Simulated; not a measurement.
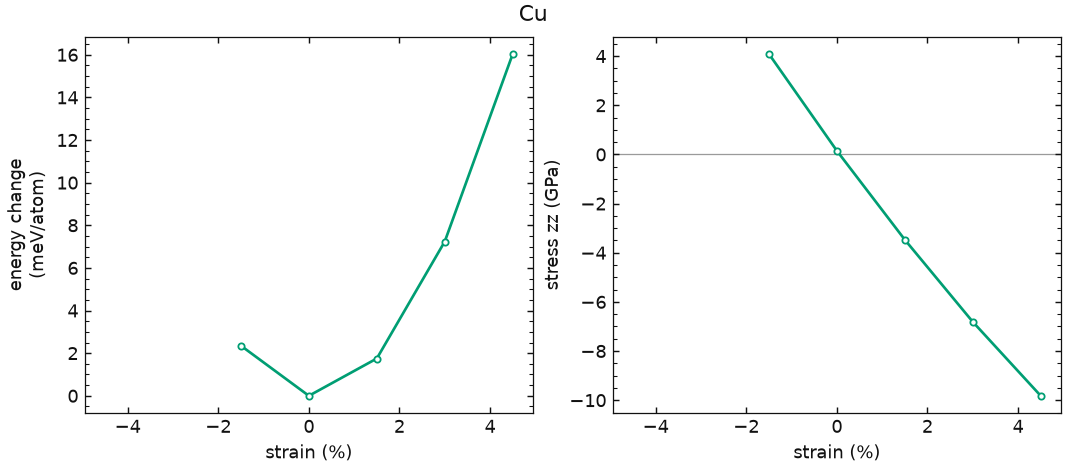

The figure shows the energy change and stress zz against strain for Cu, space group P6_3/mmc (No. 194).

Structure:
```
CELL_PARAMETERS angstrom
2.51980 0.00000 0.00000
-1.25990 2.18221 0.00000
0.00000 0.00000 8.23525
ATOMIC_POSITIONS crystal
Cu 0.00000 0.00000 0.00000
Cu 0.33333 0.66667 0.25000
Cu 0.00000 0.00000 0.50000
Cu 0.66667 0.33333 0.75000
```

Calculation: energy, stress and cell of a relaxed crystal along a series of strains, atoms and what the cell freedom names relaxed within the symmetry; stress is positive in compression; plane waves with PAW datasets, Γ-centred k mesh; energies extrapolated to zero smearing. Level: PBEsol, no spin polarisation.

- wave cutoff: 420 eV
- k mesh: 24×24×6
- occupations: Gaussian
- smearing width: 0.1 eV
- strain kind: uniaxial along c
- cell freedom: lengths a and b free, angles held

The points at strain −4.5 % and −3.0 % are left out of the plot. What values does the calculation give there?

```
strain (%)  energy change (meV/atom)  stress zz (GPa)
      -4.5                     19.62            12.01
      -3.0                      8.85             7.99
```

Note: given cell holds a small stress on this mesh.

Wall times with 4 atoms in the input: PBEsol single point, 7.5 s; PBEsol cell relaxation (6 runs), 53 to 75 s each. They ran on one thread of AMD EPYC 9R45 (Zen 5). The times give a sense of scale, and aren't a controlled comparison. The hosts were shared, and the program was a development build.
